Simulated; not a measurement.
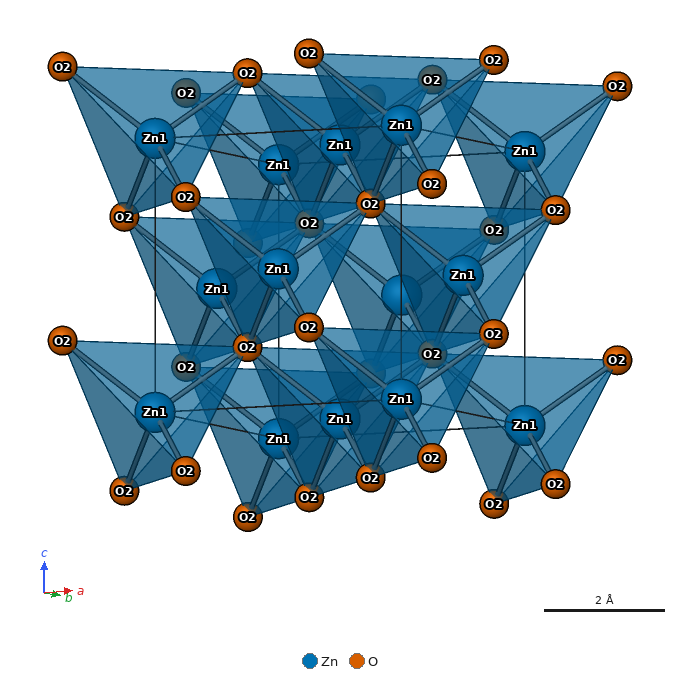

The structure (polyhedral view of the cell 4 times as large as that of the calculation, set on its symmetry axes, seen at an oblique angle; polyhedra are completed across the faces of the cell; atoms are numbered from 1 in the order of the input).

## Two runs on ZnO

System: ZnO (F-43m, 2 atoms in the cell).
Method of run A: DFT PBEsol, scalar-relativistic, plane waves, PAW, no spin polarisation.

The structure derives from an entry of the Crystallography Open Database. Text and figures count atoms from 1; the logs count them from 0 in places.

### The input, run A
```yaml
crystal:
  lattice:
    - [0.0, 2.3145, 2.3145]
    - [2.3145, 0.0, 2.3145]
    - [2.3145, 2.3145, 0.0]
  atoms:
    - { symbol: Zn, position: [0.0, 0.0, 0.0] }
    - { symbol: O, position: [0.75, 0.75, 0.75] }
basis:
  ecutwfc: 420
kpoints:
  mp_grid: { grid: [14, 14, 14] }
hamiltonian:
  xc: pbesol
scf:
  occupations: { method: gaussian, width: 0.05 }
output:
  forces: true
  stress: true
  eigenvalues: true
```

Command:
```bash
dft run input.yaml --threads 1 --pin off --max-ram 1228MiB --backend cpu --events-out ev --progress --plain --runs-dir out
```

Hardware: 1 thread of Arm Neoverse N1, 98 GiB of memory available, shared host.

### Output, shortened to warnings, some set-up lines, iterations and results (run A)
```
Basis set: ecut = 420 eV, 531 PW (Γ), exchange–correlation on 48×48×48 points (8 copies of the dense FFT grid, shifted against one another)
Symmetry: 24 space group operations
k-points: 104 of 2744 (time reversal used)
Initial density: superposition of atomic densities (neutral atoms: chi_scale 0, normalization atom), corrected by the library's trained network
[...]
SCF iter   1: F=—  HF=-3842.100113 eV  |F-HF|=—  |Δ(HF+E_count)|=         —  Δρ=1.61e-2  dr2=5.24e-2  ethr=1.77e-3  ⟨swp⟩=5.7  Hψ=7317  notcnv=0
SCF iter   2: F=—  HF=-3842.092548 eV  |F-HF|=—  |Δ(HF+E_count)|=   7.57e-3  Δρ=1.03e-2  dr2=2.07e-2  ethr=2.91e-4  ⟨swp⟩=2.2  Hψ=3533  notcnv=0
SCF iter   3: F=—  HF=-3842.087056 eV  |F-HF|=—  |Δ(HF+E_count)|=   5.49e-3  Δρ=6.90e-4  dr2=8.02e-5  ethr=1.15e-4  ⟨swp⟩=2.3  Hψ=2261  notcnv=0
SCF iter   4: F=—  HF=-3842.087052 eV  |F-HF|=—  |Δ(HF+E_count)|=   3.97e-6  Δρ=4.64e-4  dr2=2.28e-5  ethr=4.46e-7  ⟨swp⟩=2.0  Hψ=2167  notcnv=0
SCF iter   5: F=—  HF=-3842.087057 eV  |F-HF|=—  |Δ(HF+E_count)|=   5.47e-6  Δρ=3.99e-5  dr2=1.30e-7  ethr=1.27e-7  ⟨swp⟩=2.0  Hψ=2185  notcnv=0
SCF iter   6: F=-3842.087057 eV  HF=-3842.087057 eV  |F-HF|=8.33e-9  |Δ(HF+E_count)|=   1.92e-7  Δρ=9.65e-6  dr2=1.15e-8  ethr=5.56e-10  ⟨swp⟩=5.1  Hψ=6226  notcnv=0
SCF 1 converged in 6 iterations: F = -3842.087057 eV  dr2 = 1.15e-8
SCF converged after 6 iterations
Free energy (F): -3842.087057 eV
Harris-Foulkes:  -3842.087057 eV  (|F-HF|=8.33e-9)
Internal energy: -3842.087057 eV  (E = F + TS)
E sigma→0 (E₀):  -3842.087057 eV
Fermi energy:    6.727738 eV
--- Per-component energies (eV) ---
  E_band       = 20.992457
  E_kinetic    = 303.897124
  E_local      = -2027.375123  (includes V_loc(G=0)·N_el)
  E_nonlocal   = 668.811291
  E_hartree    = 829.161655
  E_xc         = -206.930531
  E_vxc        = -144.001973  (∫ρ·V_xc dr)
  E_paw        = -1947.262616  (= ΣΔE_a)
  E_vpaw       = -438.662507  (= ΣTr[D̂ρ^β])
  E_aug_tail   = 0.002026  (compensation charges beyond the density's cutoff)
  E_ewald      = -1463.223526
  E_core_change = 0.832643  (= ΣΔE_core)
  E_smearing   = -0.000000  (= −TS)
  E_closure    = -0.000000  (closes the sum)
  Σ components = -3842.087057   (vs F -3842.087057, Δ=0.00e0)
--- Forces (eV/Å), atoms counted from 1 ---
  atom   1  Zn    -0.00000000     0.00000000    -0.00000000
  atom   2  O     -0.00000000     0.00000000    -0.00000000
  max |Σ_I F_I| component: 1.53e-16 eV/Å
--- Stress (GPa, compression-positive) ---
       -6.778796      -0.000000      -0.000000
       -0.000000      -6.778796       0.000000
       -0.000000       0.000000      -6.778796
  P = ⅓ Tr σ = -6.7788 GPa (-67.788 kbar)
```

The input of run B differs as follows (lines with − go, lines with + come):
```diff
-  mp_grid: { grid: [14, 14, 14] }
+  mp_grid: { grid: [12, 12, 12] }
+  write_density: true
+  write_potential: true
+  elf: true
+  volumetric_format: npy
```

How does run B compare with run A?

The free energy of run B is 0.03 meV per atom higher, which measures how much it depends on this numerical setting. The number of SCF iterations is the same. The irreducible k-points go from 104 to 72.

### Output, shortened to warnings, some set-up lines, iterations and results (run B)
```
Basis set: ecut = 420 eV, 531 PW (Γ), exchange–correlation on 48×48×48 points (8 copies of the dense FFT grid, shifted against one another)
Symmetry: 24 space group operations
k-points: 72 of 1728 (time reversal used)
Initial density: superposition of atomic densities (neutral atoms: chi_scale 0, normalization atom), corrected by the library's trained network
[...]
SCF iter   1: F=—  HF=-3842.100049 eV  |F-HF|=—  |Δ(HF+E_count)|=         —  Δρ=1.61e-2  dr2=5.23e-2  ethr=1.77e-3  ⟨swp⟩=5.7  Hψ=5101  notcnv=0
SCF iter   2: F=—  HF=-3842.092488 eV  |F-HF|=—  |Δ(HF+E_count)|=   7.56e-3  Δρ=1.03e-2  dr2=2.07e-2  ethr=2.91e-4  ⟨swp⟩=2.2  Hψ=2442  notcnv=0
SCF iter   3: F=—  HF=-3842.087005 eV  |F-HF|=—  |Δ(HF+E_count)|=   5.48e-3  Δρ=6.89e-4  dr2=7.98e-5  ethr=1.15e-4  ⟨swp⟩=2.2  Hψ=1555  notcnv=0
SCF iter   4: F=—  HF=-3842.087001 eV  |F-HF|=—  |Δ(HF+E_count)|=   3.59e-6  Δρ=4.63e-4  dr2=2.27e-5  ethr=4.43e-7  ⟨swp⟩=2.0  Hψ=1508  notcnv=0
SCF iter   5: F=—  HF=-3842.087007 eV  |F-HF|=—  |Δ(HF+E_count)|=   5.48e-6  Δρ=4.00e-5  dr2=1.30e-7  ethr=1.26e-7  ⟨swp⟩=2.0  Hψ=1513  notcnv=0
SCF iter   6: F=-3842.087007 eV  HF=-3842.087007 eV  |F-HF|=8.15e-9  |Δ(HF+E_count)|=   1.91e-7  Δρ=9.69e-6  dr2=1.16e-8  ethr=5.56e-10  ⟨swp⟩=8.2  Hψ=6221  notcnv=0
SCF 1 converged in 6 iterations: F = -3842.087007 eV  dr2 = 1.16e-8
SCF converged after 6 iterations
Free energy (F): -3842.087007 eV
Harris-Foulkes:  -3842.087007 eV  (|F-HF|=8.15e-9)
Internal energy: -3842.087007 eV  (E = F + TS)
E sigma→0 (E₀):  -3842.087007 eV
Fermi energy:    6.727829 eV
--- Per-component energies (eV) ---
  E_band       = 20.994367
  E_kinetic    = 303.897803
  E_local      = -2027.377793  (includes V_loc(G=0)·N_el)
  E_nonlocal   = 668.811729
  E_hartree    = 829.163869
  E_xc         = -206.930396
  E_vxc        = -144.001812  (∫ρ·V_xc dr)
  E_paw        = -1947.263361  (= ΣΔE_a)
  E_vpaw       = -438.663627  (= ΣTr[D̂ρ^β])
  E_aug_tail   = 0.002026  (compensation charges beyond the density's cutoff)
  E_ewald      = -1463.223526
  E_core_change = 0.832643  (= ΣΔE_core)
  E_smearing   = -0.000000  (= −TS)
  E_closure    = -0.000000  (closes the sum)
  Σ components = -3842.087007   (vs F -3842.087007, Δ=0.00e0)
--- Forces (eV/Å), atoms counted from 1 ---
  atom   1  Zn    -0.00000000     0.00000000     0.00000000
  atom   2  O     -0.00000000     0.00000000     0.00000000
  max |Σ_I F_I| component: 1.33e-16 eV/Å
--- Stress (GPa, compression-positive) ---
       -6.779084       0.000000      -0.000000
       -0.000000      -6.779084       0.000000
       -0.000000       0.000000      -6.779084
  P = ⅓ Tr σ = -6.7791 GPa (-67.791 kbar)
```

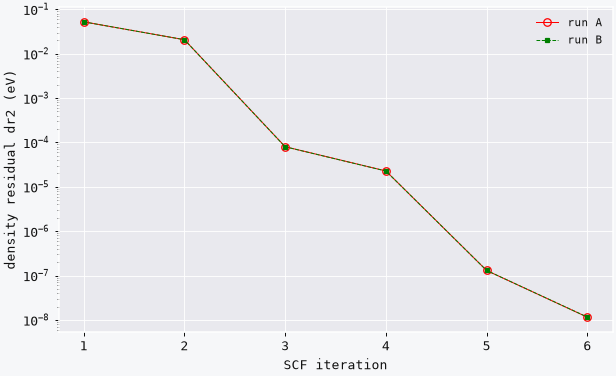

Convergence of the two runs: density residual dr2 against the SCF iteration. Run A takes 6 iterations in all, and run B takes 6.

### The two runs side by side

| quantity | run A | run B |
| --- | --- | --- |
| outcome | converged | converged |
| free energy per atom (eV) | −1921.0435 | −1921.0435 |
| gap on the mesh (eV) | 0.53 | 0.53 |
| pressure (GPa) | −6.78 | −6.78 |
| largest force (eV/Å) | 0.000 | 0.000 |
| SCF iterations | 6 | 6 |
| irreducible k-points | 104 | 72 |
| plane waves at Γ | 531 | 531 |
| wall time (shared host) | 6.1 s | 6.1 s |

For both runs: The cell is under a tension of 6.8 GPa at this level, so it is not at its volume of zero pressure.
